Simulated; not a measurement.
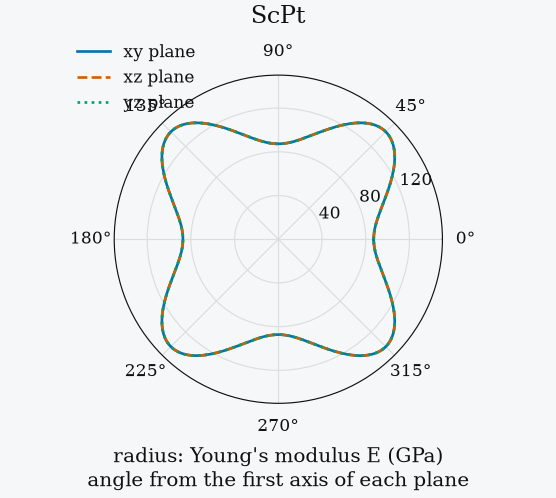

The picture above shows the Young's modulus as a function of direction in the xy, xz and yz planes for ScPt, space group Pm-3m (No. 221).

Starting cell:
```yaml
crystal:
  lattice:
    - [3.21048, 0.00000, 0.00000]
    - [0.00000, 3.21048, 0.00000]
    - [0.00000, 0.00000, 3.21048]
  atoms:
    - { symbol: Sc, position: [0.50000, 0.50000, 0.50000] }
    - { symbol: Pt, position: [0.00000, 0.00000, 0.00000] }
```

Calculation: elastic stress-strain coefficients at zero temperature from small strains of the given cell, Voigt order xx yy zz yz xz xy, Cartesian axes of the cell vectors; plane waves with PAW datasets, Γ-centred k mesh. Level: LDA, no spin polarisation.

wave cutoff 420 eV; k mesh 14×14×14; occupations Fermi–Dirac; smearing width 0.15 eV; ions relaxed; strain amplitude 0.005.

This calculation gives: bulk modulus 175.2 GPa, shear modulus 48.1 GPa, least Young's modulus over all directions 87.3 GPa and largest 173.3 GPa.

Now the cell is compressed by 3.6 % in volume, to 15.95 Å³/atom. How do these quantities change?

The bulk modulus rises from 175.2 to 204.2 GPa (+17 %), the shear modulus rises from 48.1 to 51.0 GPa (+6.0 %), the least Young's modulus over all directions falls from 87.3 to 82.4 GPa (−5.6 %) and the largest rises from 173.3 to 200.0 GPa (+15 %). The shift of the bulk modulus amounts to a pressure derivative K′ = −d ln K/d ln V of 4.15.

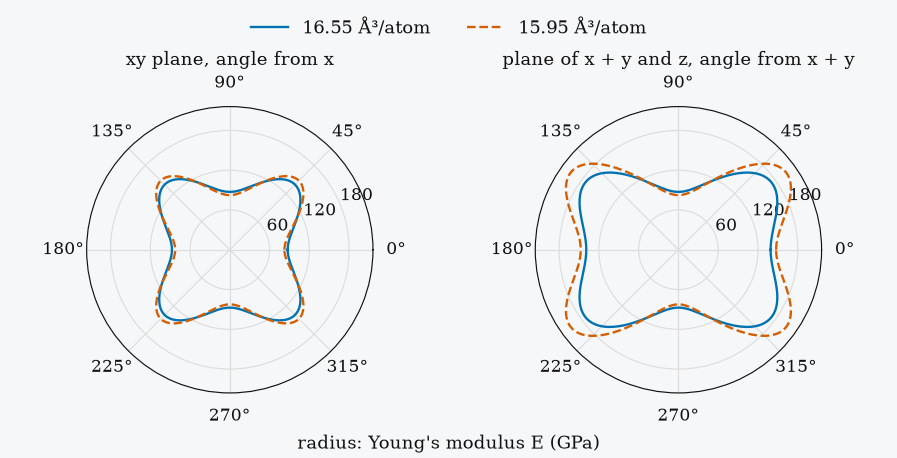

The two results together.

For both, limits of the calculation: metal sensitive to the k mesh.

Time and hardware: two timed runs behind this (LDA elastic-constant; inputs of 2 atoms) needed 1.8 min of wall time each, on one thread of Arm Neoverse V1. Launch command: `dft run input.yaml --threads 1 --pin off --max-ram 3072MiB --backend cpu --events-out ev --progress --plain --runs-dir out`. The hosts were shared, and the program was a development build.
